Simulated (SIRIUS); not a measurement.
# A series of single points on TiRu

System: TiRu (Pm-3m, 2 atoms in the cell).
Method: Kohn-Sham DFT of a periodic cell, PBE, dojo-sr-pbe-0.4.1-standard, no spin polarisation (SIRIUS 7.10.0).

The 7 runs differ only in the geometry, by an even scaling of the cell at fixed fractional positions. The structure derives from an entry of the Crystallography Open Database.

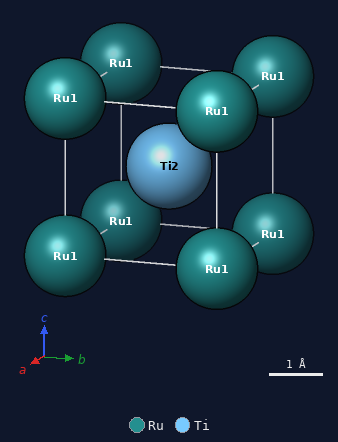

Figure 1. The structure of run 4 (spheres-only view of the cell of the calculation, seen slightly off an axis; atoms are numbered from 1 in the order of the input).

## Input of run 4
```
{
  "control": {
    "processing_unit": "cpu",
    "verbosity": 2,
    "num_bands_to_print": 22,
    "print_forces": true,
    "print_stress": true
  },
  "parameters": {
    "electronic_structure_method": "pseudopotential",
    "xc_functionals": ["XC_GGA_X_PBE", "XC_GGA_C_PBE"],
    "gk_cutoff": 9.2,
    "pw_cutoff": 18.4,
    "ngridk": [9, 9, 9],
    "shiftk": [0, 0, 0],
    "smearing": "fermi_dirac",
    "smearing_width": 0.0018374661,
    "num_bands": 22,
    "num_mag_dims": 0,
    "num_dft_iter": 100,
    "energy_tol": 1e-08,
    "density_tol": 1e-06
  },
  "iterative_solver": {
    "type": "davidson",
    "min_tolerance": 1e-10
  },
  "mixer": {
    "type": "anderson",
    "beta": 0.7,
    "max_history": 8
  },
  "settings": {
    "tol_ne": 1e-10
  },
  "unit_cell": {
    "lattice_vectors": [
      [5.795790024227, 0.0, 0.0],
      [0.0, 5.795790024227, 0.0],
      [0.0, 0.0, 5.795790024227]
    ],
    "atom_coordinate_units": "lattice",
    "atom_types": ["Ru", "Ti"],
    "atom_files": {
      "Ru": "Ru.json",
      "Ti": "Ti.json"
    },
    "atoms": {
      "Ru": [
        [0.0, 0.0, 0.0]
      ],
      "Ti": [
        [0.5, 0.5, 0.5]
      ]
    }
  }
}
```

Command:
```bash
upf_to_json Ru.upf
upf_to_json Ti.upf
OMP_NUM_THREADS=1 sirius.scf --input=sirius.json --output=out.json --task=0
```

Lattice vectors (Å) and fractional positions of run 4:
```
   3.067000    0.000000    0.000000
   0.000000    3.067000    0.000000
   0.000000    0.000000    3.067000
Ru  0.000000  0.000000  0.000000
Ti  0.500000  0.500000  0.500000
```

Run 2 differs from it as follows:
```diff
-      [5.795790024227, 0.0, 0.0],
-      [0.0, 5.795790024227, 0.0],
-      [0.0, 0.0, 5.795790024227]
+      [5.717458935235, 0.0, 0.0],
+      [0.0, 5.717458935235, 0.0],
+      [0.0, 0.0, 5.717458935235]
```

## Results, with one run withheld

| run | volume per atom (Å³) | free energy per atom, from the lowest run given (meV) | pressure (GPa) |
| --- | --- | --- | --- |
| 1 | 13.559 | 62.56 | 19.68 |
| 2 | 13.848 | ? | ? |
| 3 | 14.136 | 12.78 | 8.30 |
| 4 | 14.425 | 2.24 | 3.44 |
| 5 | 14.713 | 0.00 | −0.94 |
| 6 | 15.002 | 5.24 | −4.87 |
| 7 | 15.290 | 17.19 | −8.40 |

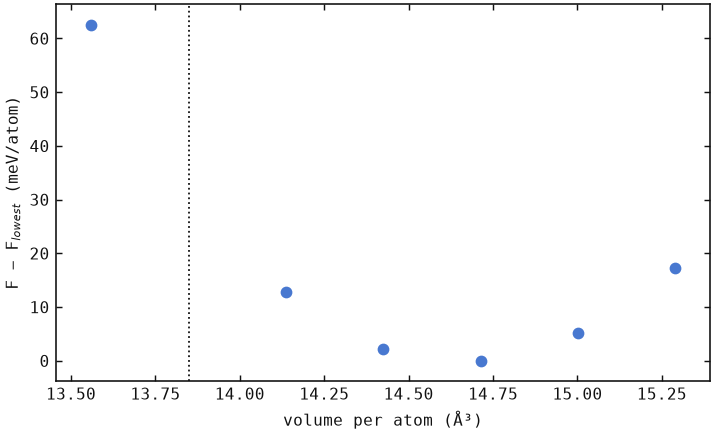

Figure 2. Free energy per atom of the runs given; the dotted line marks run 2.

Estimate the energy of run 2 from the others.

A cubic polynomial in V^(−2/3) (the Birch–Murnaghan form), fitted to the 6 runs given, misses them by at most 0.01 meV per atom. With x = V^(−2/3) − 0.16816 Å⁻², it reads F = 0.86747 + 1821.4 x + 7.9671e+05 x² + 7.5937e+05 x³ (meV per atom). At run 2 it gives 32.50 meV per atom, and the run itself gives 32.55. The slope of the fit gives a pressure −dF/dV of 13.71 GPa there, and the run prints 13.69 GPa. The fit has its minimum at 14.651 Å³ per atom, where V d²F/dV² gives 215 GPa: the bulk modulus at this level, since symmetry fixes the shape and the positions.

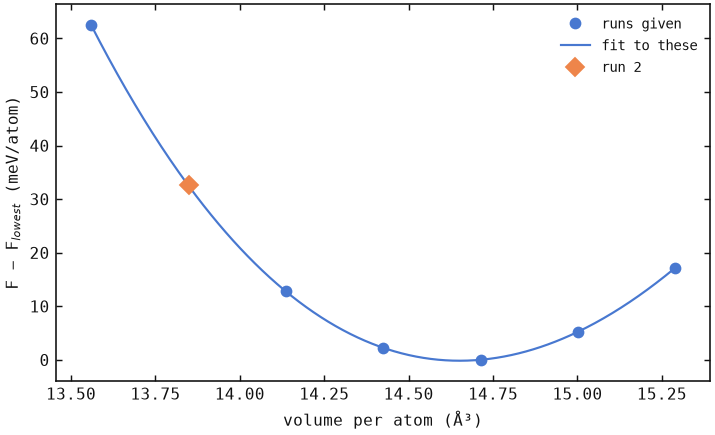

Figure 3. The fit and the withheld run.

## Some lines of the output (run 2)
```
[...]
[find] Total energy                   :    -160.48930353 (Ha),    -320.97860707 (Ry)
[find] Free energy (E-TS)             :    -160.48942343 (Ha),    -320.97884685 (Ry)
[find] Efermi                         :       0.74639792
[find] Total energy                   :    -160.48930363 (Ha),    -320.97860727 (Ry)
[find] Free energy (E-TS)             :    -160.48942343 (Ha),    -320.97884686 (Ry)
[find] Efermi                         :       0.74639791
[find] Efermi                         :       0.74639856
[find] Total energy                   :    -160.48930364 (Ha),    -320.97860727 (Ry)
[find] Efermi                         :       0.74639860
[find] Total energy                   :    -160.48930364 (Ha),    -320.97860728 (Ry)
[find] Efermi                         :       0.74639885
[find] Efermi                         :       0.74639894
[find] Efermi                         :       0.74639895
[find] Efermi                         :       0.74639896
```

Cost: 7 timed runs behind this (PBE single point; inputs of 2 atoms) needed 39 to 53 s of wall time each (median 44 s), on one thread of Arm Neoverse V2. The hosts were shared, so the times are rough.
